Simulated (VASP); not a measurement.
**Single-point calculation of Ru (part 1 of 2)**

Ru (slab, 6 atoms in the cell), computed with Kohn-Sham DFT of a periodic cell, PBEsol, VASP PAW PBE potentials, recommended, no spin polarisation (VASP 6.6.1).

The structure derives from an entry of the Crystallography Open Database. It belongs to a series of runs on one base structure; here: clean slab, lower half held.

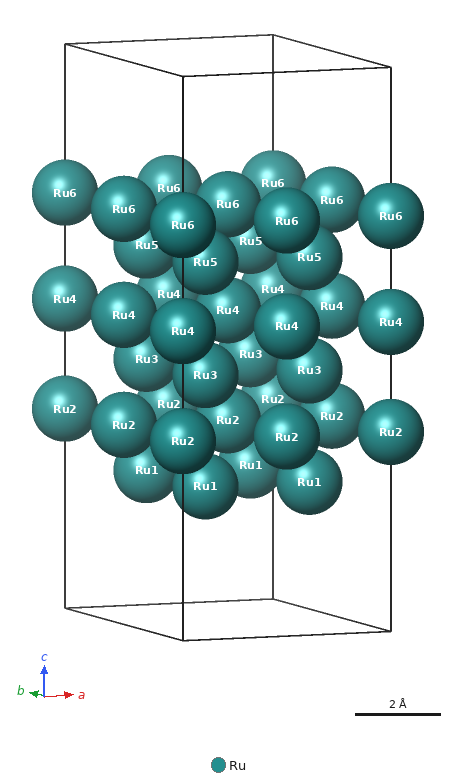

Figure 1. The input geometry (spheres-only view of the 2 × 2 repeat of the cell, with the vacuum cut short, seen slightly off an axis; atoms are numbered from 1 in the order of the input).

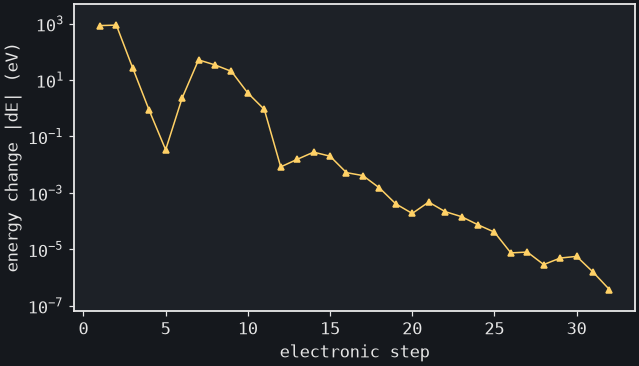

Figure 2. Convergence of the self-consistent field: energy change |dE| against the electronic step. It takes 32 electronic steps. The density is held fixed in the first few steps, and dE rises again when its update begins.

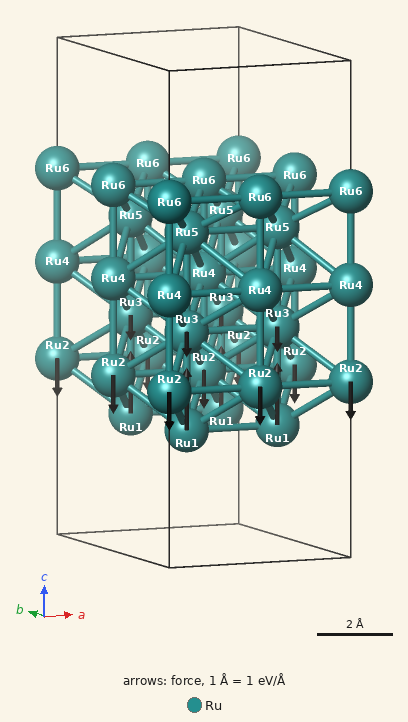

Figure 3. Forces on the atoms as black arrows (ball-and-stick view of the 2 × 2 repeat of the cell, with the vacuum cut short, seen slightly off an axis; atoms are numbered from 1 in the order of the input); the smallest are left out. The largest act on Ru1 (1.70 eV/Å); Ru2 (1.05 eV/Å); Ru3 (0.69 eV/Å). The geometry is not a stationary point of this energy.

The input that produced these results follows, with the program's output.

INCAR
```
SYSTEM = Ru
  PREC = Accurate
  ENCUT = 520
  EDIFF = 1E-6
  ISMEAR = 0
  SIGMA = 0.1
  LREAL = .False.
  LASPH = .True.
  NELM = 100
  ALGO = Fast
  ISIF = 2
  LWAVE = .False.
  LCHARG = .True.
  LDIPOL = .True.
  IDIPOL = 3
  DIPOL = 0.5 0.5 0.499
  GGA = PS
  LELF = .True.
  LVHAR = .True.
  LVACPOTAV = .True.
  NBANDS = 51
```

KPOINTS
```
regular mesh
0
Gamma
  11 8 1
  0 0 0
```

POSCAR
```
Ru
1.0
    2.6649775258      0.0000000000      0.0000000000
    0.0000000000      3.7688473604      0.0000000000
    0.0000000000      0.0000000000     23.6624438145
Ru
6
Direct
    0.5000000000      0.5000000000      0.3592190252
    0.0000000000      0.0000000000      0.4155314151
    0.5000000000      0.5000000000      0.4718438050
    0.0000000000      0.0000000000      0.5268117894
    0.5000000000      0.5000000000      0.5864116734
    0.0000000000      0.0000000000      0.6340011630
```

Run as:
```bash
cat potpaw_PBE.64/Ru_pv/POTCAR > POTCAR
mpirun -np 1 vasp_std > vasp.out
```

OSZICAR
```
N       E                     dE             d eps       ncg     rms          rms(c)
DAV:   1     0.851836001308E+03    0.85184E+03   -0.52548E+04  4012   0.154E+03
DAV:   2    -0.339122232106E+02   -0.88575E+03   -0.85957E+03  3386   0.456E+02
DAV:   3    -0.602491723682E+02   -0.26337E+02   -0.25263E+02  3852   0.762E+01
DAV:   4    -0.610910189012E+02   -0.84185E+00   -0.83385E+00  3815   0.110E+01
DAV:   5    -0.611248675472E+02   -0.33849E-01   -0.33803E-01  4120   0.191E+00    0.311E+01
RMM:   6    -0.634151878294E+02   -0.22903E+01   -0.22998E+01  3410   0.212E+01    0.218E+01
RMM:   7    -0.115280485804E+03   -0.51865E+02   -0.42658E+01  3911   0.212E+01    0.499E+01
RMM:   8    -0.808722879240E+02    0.34408E+02   -0.27564E+01  3914   0.159E+01    0.347E+01
RMM:   9    -0.605383191756E+02    0.20334E+02   -0.16654E+01  3683   0.138E+01    0.183E+01
RMM:  10    -0.570846549584E+02    0.34537E+01   -0.56351E+00  3263   0.947E+00    0.938E+00
RMM:  11    -0.561722976370E+02    0.91236E+00   -0.14101E+00  3209   0.536E+00    0.443E+00
RMM:  12    -0.561639268213E+02    0.83708E-02   -0.29405E-01  3593   0.179E+00    0.386E+00
RMM:  13    -0.561484497298E+02    0.15477E-01   -0.71088E-02  3772   0.768E-01    0.350E+00
RMM:  14    -0.561205505123E+02    0.27899E-01   -0.38364E-02  3478   0.869E-01    0.213E+00
RMM:  15    -0.561004978843E+02    0.20053E-01   -0.89198E-02  4054   0.124E+00    0.101E+00
RMM:  16    -0.560952626614E+02    0.52352E-02   -0.18170E-02  3502   0.549E-01    0.789E-01
RMM:  17    -0.560911480216E+02    0.41146E-02   -0.82995E-03  3579   0.340E-01    0.524E-01
RMM:  18    -0.560896348469E+02    0.15132E-02   -0.39223E-03  3657   0.208E-01    0.264E-01
RMM:  19    -0.560900445633E+02   -0.40972E-03   -0.12970E-03  3501   0.144E-01    0.156E-01
RMM:  20    -0.560902321907E+02   -0.18763E-03   -0.87807E-04  3913   0.803E-02    0.408E-02
RMM:  21    -0.560907058960E+02   -0.47371E-03   -0.29096E-04  3658   0.501E-02    0.497E-02
RMM:  22    -0.560909238051E+02   -0.21791E-03   -0.17228E-04  3712   0.280E-02    0.270E-02
RMM:  23    -0.560910680822E+02   -0.14428E-03   -0.47228E-05  3331   0.216E-02    0.775E-03
RMM:  24    -0.560911423614E+02   -0.74279E-04   -0.20066E-05  3219   0.105E-02    0.690E-03
RMM:  25    -0.560911831799E+02   -0.40818E-04   -0.85296E-06  2745   0.700E-03    0.459E-03
RMM:  26    -0.560911906791E+02   -0.74992E-05   -0.28371E-06  2249   0.405E-03    0.215E-03
RMM:  27    -0.560911987094E+02   -0.80303E-05   -0.15313E-06  1898   0.289E-03    0.965E-04
RMM:  28    -0.560912016033E+02   -0.28939E-05   -0.96100E-07  1616   0.217E-03    0.540E-04
RMM:  29    -0.560912065204E+02   -0.49171E-05   -0.28915E-07  1342   0.151E-03    0.535E-04
RMM:  30    -0.560912121654E+02   -0.56450E-05   -0.36520E-07  1231   0.137E-03    0.293E-04
RMM:  31    -0.560912137333E+02   -0.15680E-05   -0.16477E-07   950   0.114E-03    0.189E-04
RMM:  32    -0.560912141083E+02   -0.37497E-06   -0.67164E-08   682   0.997E-04
   1 F= -.56091214E+02 E0= -.56070248E+02  d E =-.419318E-01
```

Parts of OUTCAR
```
SYSTEM = Ru
   PREC = Accurate
   ENCUT = 520
   EDIFF = 1E-6
   ISMEAR = 0
   LREAL = .False.
   LASPH = .True.
   NELM = 100
   ISIF = 2
   GGA = PS

 ion  position               nearest neighbor table
   1  0.500  0.500  0.359-   3 2.66   2 2.66   2 2.66   2 2.66   2 2.66
   2  0.000  0.000  0.416-   4 2.63   3 2.66   1 2.66   1 2.66   3 2.66   1 2.66   3 2.66   1 2.66
                             3 2.66
   3  0.500  0.500  0.472-   4 2.65   4 2.65   4 2.65   4 2.65   1 2.66   2 2.66   2 2.66   2 2.66
                             2 2.66   5 2.71
   4  0.000  0.000  0.527-   6 2.54   2 2.63   3 2.65   3 2.65   3 2.65   3 2.65   5 2.70   5 2.70
                             5 2.70   5 2.70
   5  0.500  0.500  0.586-   6 2.57   6 2.57   6 2.57   6 2.57   4 2.70   4 2.70   4 2.70   4 2.70
                             3 2.71
   6  0.000  0.000  0.634-   4 2.54   5 2.57   5 2.57   5 2.57   5 2.57

  LATTYP: Found a simple orthorhombic cell.
 ALAT       =     2.6649775258
 B/A-ratio  =     1.4142135624
 C/A-ratio  =     8.8790406619

  Lattice vectors:

 A1 = (   2.6649775258,   0.0000000000,   0.0000000000)
 A2 = (   0.0000000000,   3.7688473604,   0.0000000000)
 A3 = (   0.0000000000,   0.0000000000,  23.6624438145)

Analysis of symmetry for initial positions (statically):
=====================================================================
 Subroutine PRICEL returns:
 Original cell was already a primitive cell.

 Routine SETGRP: Setting up the symmetry group for a
 simple orthorhombic supercell.

 Subroutine GETGRP returns: Found  4 space group operations
 (whereof  4 operations were pure point group operations)
 out of a pool of  8 trial point group operations.

The static configuration has the point symmetry C_2v.

Analysis of symmetry for dynamics (positions and initial velocities):
=====================================================================
 Subroutine PRICEL returns:
 Original cell was already a primitive cell.

 Routine SETGRP: Setting up the symmetry group for a
 simple orthorhombic supercell.

 Subroutine GETGRP returns: Found  4 space group operations
 (whereof  4 operations were pure point group operations)
 out of a pool of  8 trial point group operations.

The dynamic configuration has the point symmetry C_2v.

 Subroutine INISYM returns: Found  4 space group operations
 (whereof  4 operations are pure point group operations),
 and found     1 'primitive' translations

----------------------------------------------------------------------------------------

                                     Primitive cell

  volume of cell :     237.6631

  direct lattice vectors                    reciprocal lattice vectors
     2.664977526  0.000000000  0.000000000     0.375237686  0.000000000  0.000000000
     0.000000000  3.768847360  0.000000000     0.000000000  0.265333112  0.000000000
     0.000000000  0.000000000 23.662443815     0.000000000  0.000000000  0.042261062

  length of vectors
     2.664977526  3.768847360 23.662443815     0.375237686  0.265333112  0.042261062

  position of ions in fractional coordinates (direct lattice)
     0.500000000  0.500000000  0.359219025
     0.000000000  0.000000000  0.415531415
     0.500000000  0.500000000  0.471843805
     0.000000000  0.000000000  0.526811789
     0.500000000  0.500000000  0.586411673
     0.000000000  0.000000000  0.634001163

  ion indices of the primitive-cell ions
   primitive index   ion index
                 1           1
                 2           2
                 3           3
                 4           4
                 5           5
                 6           6

----------------------------------------------------------------------------------------

 KPOINTS: regular mesh

Automatic generation of k-mesh.
 Grid dimensions read from file:
 generate k-points for:   11    8    1

 Generating k-lattice:

  Cartesian coordinates                     Fractional coordinates (reciprocal lattice)
     0.034112517  0.000000000  0.000000000     0.090909091  0.000000000  0.000000000
     0.000000000  0.033166639  0.000000000     0.000000000  0.125000000  0.000000000
     0.000000000  0.000000000  0.042261062     0.000000000  0.000000000  1.000000000

  Length of vectors
     0.034112517  0.033166639  0.042261062

  Shift w.r.t. Gamma in fractional coordinates (k-lattice)
     0.000000000  0.000000000  0.000000000

 Subroutine IBZKPT returns following result:
 ===========================================

 Found     30 irreducible k-points:

 Following reciprocal coordinates:
            Coordinates               Weight
  0.000000  0.000000  0.000000      1.000000
  0.090909  0.000000  0.000000      2.000000
  0.181818  0.000000  0.000000      2.000000
  0.272727  0.000000  0.000000      2.000000
  0.363636  0.000000  0.000000      2.000000
  0.454545  0.000000  0.000000      2.000000
  0.000000  0.125000  0.000000      2.000000
  0.090909  0.125000  0.000000      4.000000
  0.181818  0.125000  0.000000      4.000000
  0.272727  0.125000  0.000000      4.000000
  0.363636  0.125000  0.000000      4.000000
  0.454545  0.125000  0.000000      4.000000
  0.000000  0.250000  0.000000      2.000000
  0.090909  0.250000  0.000000      4.000000
  0.181818  0.250000  0.000000      4.000000
  0.272727  0.250000  0.000000      4.000000
  0.363636  0.250000  0.000000      4.000000
  0.454545  0.250000  0.000000      4.000000
  0.000000  0.375000  0.000000      2.000000
  0.090909  0.375000  0.000000      4.000000
  0.181818  0.375000  0.000000      4.000000
  0.272727  0.375000  0.000000      4.000000
  0.363636  0.375000  0.000000      4.000000
  0.454545  0.375000  0.000000      4.000000
 [... further k-points ...]
   k-points           NKPTS =     30   k-points in BZ     NKDIM =     30   number of bands    NBANDS=     51
   number of dos      NEDOS =    301   number of ions     NIONS =      6
   total plane-waves  NPLWV = 100800
   dimension x,y,z NGX =    20 NGY =   28 NGZ =  180
   dimension x,y,z NGXF=    40 NGYF=   56 NGZF=  360
   ions per type =               6
   NGX,Y,Z   is equivalent  to a cutoff of  12.48, 12.35, 12.65 a.u.
   NGXF,Y,Z  is equivalent  to a cutoff of  24.95, 24.70, 25.29 a.u.
 SYSTEM =  Ru
   PREC   = accura    normal or accurate (medium, high low for compatibility)
   ISTART =      0    job   : 0-new  1-cont  2-samecut
   ICHARG =      2    charge: 1-file 2-atom 10-const
   ISPIN  =      1    spin polarized calculation?
   LNONCOLLINEAR =      F non collinear calculations
   LSORBIT =      F    spin-orbit coupling
   LASPH  =      T    aspherical Exc in radial PAW
   ENCUT  =  520.0 eV  38.22 Ry    6.18 a.u.   4.96  7.01 44.00*2*pi/ulx,y,z
   NELM   =    100;   NELMIN=  2; NELMDL= -5     # of ELM steps
   EDIFF  = 0.1E-05   stopping-criterion for ELM
   LREAL  =      F    real-space projection
   EDIFFG = 0.1E-04   stopping-criterion for IOM
   NSW    =      0    number of steps for IOM
   IBRION =     -1    ionic relax: 0-MD 1-quasi-New 2-CG
   NFREE  =      0    steps in history (QN), initial steepest desc. (CG)
   ISIF   =      2    stress and relaxation
   ISYM   =      2    0-nonsym 1-usesym 2-fastsym
   POTIM  = 0.5000    time-step for ionic-motion
   TEBEG  =    0.0;   TEEND  =   0.0 temperature during run
   PSTRESS=    0.0 pullay stress
   NELECT =      84.0000    total number of electrons
   NUPDOWN=      -1.0000    fix difference up-down
   EMIN   =  10.00;   EMAX   =-10.00  energy-range for DOS
   EFERMI =   0.00;   METHOD = LEGACY
   ISMEAR =     0;   SIGMA  =   0.10  broadening in eV -4-tet -1-fermi 0-gaus
   EFERMI_NEDOS =   21; number of points for ismear=-14 and -15
   IALGO  =     68    algorithm
   IMIX   =      4    mixing-type and parameters
     AMIX     =   0.40;   BMIX     =  1.00
     AMIX_MAG =   1.60;   BMIX_MAG =  1.00
  volume/ion in A,a.u.               =      39.61       267.30
  Fermi-wavevector in a.u.,A,eV,Ry     =   1.157481  2.187323 18.228585  1.339763
  Thomas-Fermi vector in A             =   2.294092
   LORBIT       =      0    0 simple, 1 ext, 2 COOP (PROOUT), +10 PAW based schemes
   GGA     = PS    functional components
   LHFCALC =     F    Hartree Fock is set to
   AEXX    =    0.0000 exact exchange contribution
   IVDW    =     0    specifies the selected vdW correction
   LEPSILON=     F    determine dielectric tensor
   LRPA    =     F    only Hartree local field effects (RPA)
 non-spin polarized calculation
 RMM-DIIS sequential band-by-band and
 Gauss-broadening in eV      SIGMA  =   0.10
  energy-cutoff  :      520.00
  volume of cell :      237.66
 maximum number of plane-waves:      6480
 NGX is ok and might be reduce to    20
   NGX =  9   NGY = 15   NGZ = 87

 dipolmoment           0.000000      0.000000     -0.003251 electrons x Angstroem

 number of electron      84.0000023 magnetization

 dipolmoment           0.000000      0.000000      0.002942 electrons x Angstroem

 Free energy of the ion-electron system (eV)
  ---------------------------------------------------
  ext. energy  EPLUGINS =         0.00000000
  ---------------------------------------------------
  free energy    TOTEN  =       -56.09121411 eV

  energy without entropy =      -56.04928230  energy(sigma->0) =      -56.07024820

 E-fermi :   1.4687     XC(G=0):  -5.7617     alpha+bet : -6.8622
```

The PBEsol single point behind this (6 atoms in its input) took 6.6 min of wall time on one MPI rank of Intel Xeon 6975P-C (Granite Rapids). The host was shared with other jobs.
